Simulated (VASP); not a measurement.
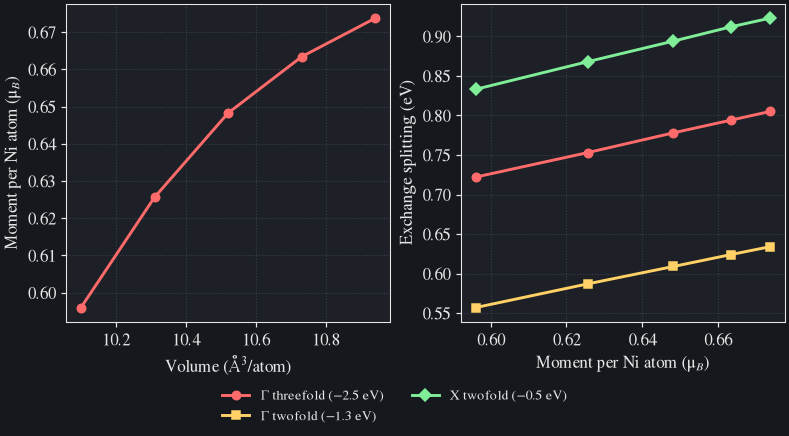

Left: net moment of the cell per Ni atom against volume. Right: exchange splitting (minority less majority energy of one level, in eV) against that moment. Levels are named by k point, degeneracy and the majority energy from the Fermi level at the middle volume.

System: fcc Ni, space group Fm-3m (No. 225), 1 atom in the primitive cell. The ferromagnetic cell is scaled at fixed shape and fractional positions; at the middle volume, cubic a = 3.478 Å. VASP 6.6.1; PBE with D3(BJ) dispersion, VASP PAW PBE potentials, release 64 (Ni), collinear spin, ferromagnetic start, no spin-orbit coupling, 12×12×12 k mesh, 520 eV cutoff, Fermi-Dirac smearing of 0.05 eV.

### How do moment and exchange splitting change with volume, and how are they related?

The moment grows from 0.60 to 0.67 μB as the cell expands, and the splittings follow: 0.72 to 0.81 eV for Γ threefold (−2.5 eV), 0.56 to 0.63 eV for Γ twofold (−1.3 eV) and 0.83 to 0.92 eV for X twofold (−0.5 eV). Splitting over moment is 1.19 to 1.21, 0.94 and 1.37 to 1.40 eV per μB, nearly constant, as the Stoner picture Δ = I·m has it.

| volume (Å³/atom) | moment (μB per Ni) | Γ threefold (−2.5 eV) | Γ twofold (−1.3 eV) | X twofold (−0.5 eV) |
| --- | --- | --- | --- | --- |
| 10.10 | 0.60 | 0.72 | 0.56 | 0.83 |
| 10.31 | 0.63 | 0.75 | 0.59 | 0.87 |
| 10.52 | 0.65 | 0.78 | 0.61 | 0.89 |
| 10.73 | 0.66 | 0.79 | 0.62 | 0.91 |
| 10.94 | 0.67 | 0.81 | 0.63 | 0.92 |

Cost: 4 timed runs behind this (PBE+D3(BJ) equation of state) took 14 to 16 s of wall time each, on one MPI rank of Intel Xeon Platinum 8259CL (Skylake/Cascade Lake). Launch command: `mpirun -np 1 vasp_std > vasp.out`. The hosts were shared, so the times are rough.
